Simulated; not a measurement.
## Run report: AlN, geometry relaxation (part 4 of 4)

The same run, continued: AlN (16 atoms in the cell); DFT PBE, scalar-relativistic, plane waves, PAW, spin-polarised; cutoff 420 eV, 1×1×8 k-mesh, Gaussian smearing of 0.05 eV, collinear spins. The structure derives from a Materials Project entry. It belongs to a series of runs on one base structure; here: wire along [0 0 1], 16 atoms a period.

Geometry of the input (Å; fractional positions):
```
15.6000  0.0000  0.0000
0.0000  15.9000  0.0000
0.0000  0.0000  4.4032
Al 0.2883  0.5000  0.0000
Al 0.5706  0.5000  0.0000
N  0.3589  0.5692  0.2500
N  0.6411  0.5692  0.2500
Al 0.5706  0.3615  0.5000
Al 0.5706  0.6385  0.5000
N  0.3589  0.4308  0.7500
N  0.6411  0.4308  0.7500
Al 0.4294  0.5000  0.5000
Al 0.7117  0.5000  0.5000
N  0.5000  0.2923  0.7500
N  0.5000  0.5692  0.7500
Al 0.4294  0.3615  0.0000
Al 0.4294  0.6385  0.0000
N  0.5000  0.4308  0.2500
N  0.5000  0.7077  0.2500
```

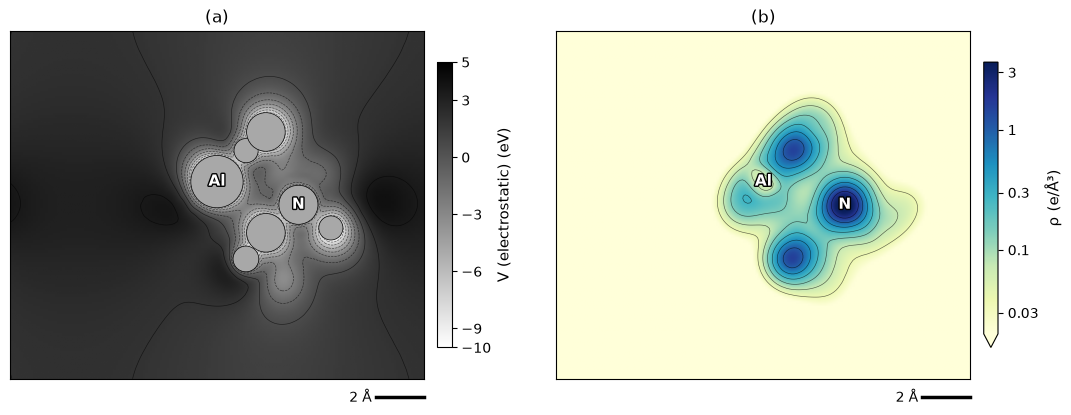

*(a) electrostatic potential (local pseudopotential plus Hartree) felt by an electron; (b) valence pseudo-density on the (011̄) plane of the calculation cell, a cut from vacuum to vacuum. Grey discs, where drawn, cover atomic cores.*

Atoms in the plane: Al and N. The density dies away to nearly zero in the vacuum. The fields are those of the smooth PAW valence density.

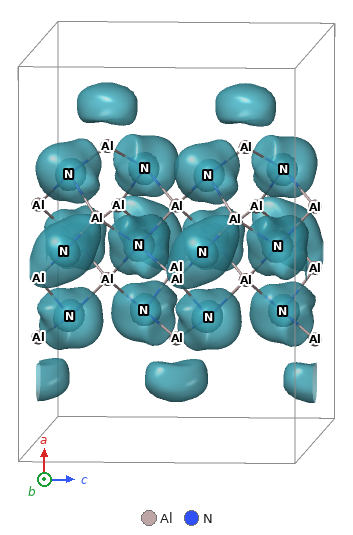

*Isosurface of the ELF at 0.75 (cyan), seen from the side, at a tilt. Core shells and regions of very low density are left out. Sticks mark near contacts.*

Values along the shortest contacts: Al–N (1.77 Å): the ELF is about 0.80 at the midpoint. Al–N (1.88 Å): the ELF is about 0.85 at the midpoint.

Run time: the PBE cell relaxation behind this (16 atoms in its input) needed 5.3 min of wall time on 4 threads of AMD EPYC 7R43 (Zen 3), with a peak memory of 1.8 GiB. Launch command: `dft run input.yaml --threads 4 --pin off --max-ram 11264MiB --backend cpu --events-out ev --progress --plain --runs-dir out`. The host was shared, so the time is rough. The program was a development build.
